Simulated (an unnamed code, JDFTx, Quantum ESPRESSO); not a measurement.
Misses of the computed equilibrium volume against measured values for 7 crystals, in order of the measured value (10.36 to 34.16 Å³/atom). Calculated with the unnamed code, JDFTx, Quantum ESPRESSO for static lattices; spin-orbit coupling is off unless named.

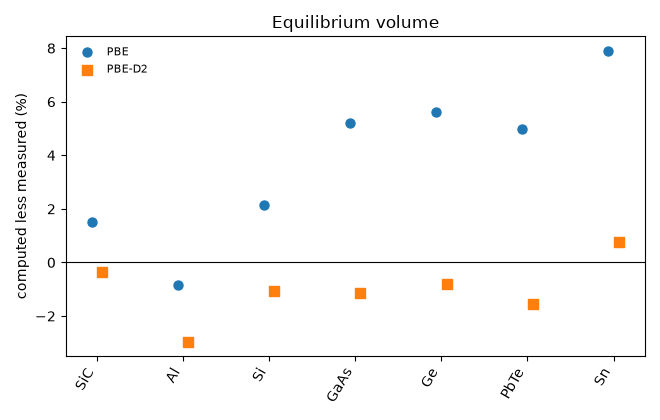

> Which level lies closest to the measurements, and where is the worst miss?

PBE-D2 lies closest. Mean absolute errors: PBE-D2 1.2, PBE 4.0 %; mean signed errors: PBE +3.8, PBE-D2 -1.0. The worst miss is PBE on Sn (+7.9). Measured values as reported or quoted in pmc:10405594, doi:10.1107/S1600576723004302; arxiv:1010.2317; pmc:9505936, doi:10.3390/ma15186229; pmc:10701875, doi:10.1021/acsomega.3c06502; COD entry, doi:10.1107/S0021889875010965; COD entry, doi:10.1063/1.1698520; arxiv:1703.07488.

The unnamed code was a development build. The version of Quantum ESPRESSO was 7.5.
